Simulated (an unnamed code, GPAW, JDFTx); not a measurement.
Misses of the computed equilibrium volume against measured values for 8 crystals, in order of the measured value (5.91 to 20.02 Å³/atom). Calculated with the unnamed code, GPAW, JDFTx for static lattices; spin-orbit coupling is off unless named.

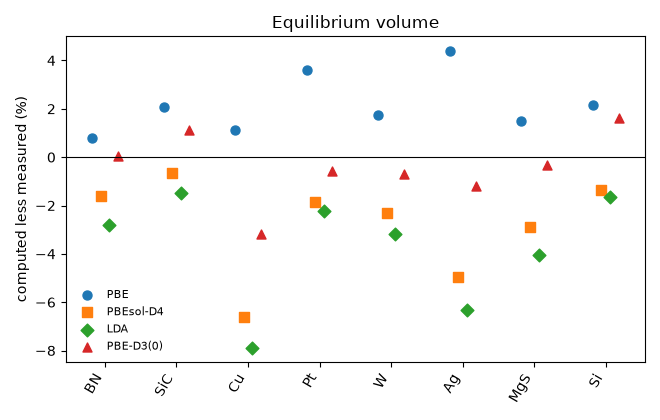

> Which level lies closest to the measurements, and where is the worst miss?

PBE-D3(0) lies closest. Mean absolute errors: PBE-D3(0) 1.1, PBE 2.2, PBEsol-D4 2.8, LDA 3.7 %; mean signed errors: PBE +2.2, PBEsol-D4 -2.8, LDA -3.7, PBE-D3(0) -0.4. The worst miss is LDA on Cu (-7.9). Measured values are compiled from printed reference works.
